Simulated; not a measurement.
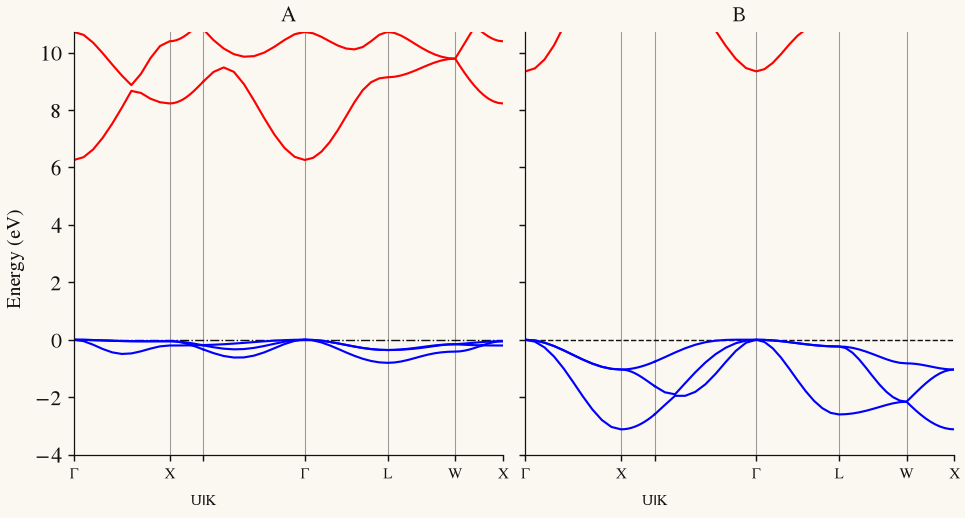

Band structures of two compounds with space group Fm-3m and 2 atoms in the cell that differ in one element, each in its own cell. Zero is the valence-band top, or the Fermi level for a metal. Computed with an electronic-structure code: DFT, PBE, plane waves, PAW, no spin polarisation.

Which panel is which compound? They are LiF and KF.

Answer. A is KF; B is LiF. Gaps along the path: LiF 9.34 eV (direct), at 7.9 Å³ per atom; KF 6.26 eV (direct), at 18.8 Å³ per atom. Going from Li to the heavier K narrows the gap by 3.08 eV.

Timing: of two timed runs behind this (PBE band structure), the shorter took 0.65 s of wall time and the longer 0.89 s, on 2 threads of AMD EPYC 7R13 (Zen 3). Shared hosts; development build.
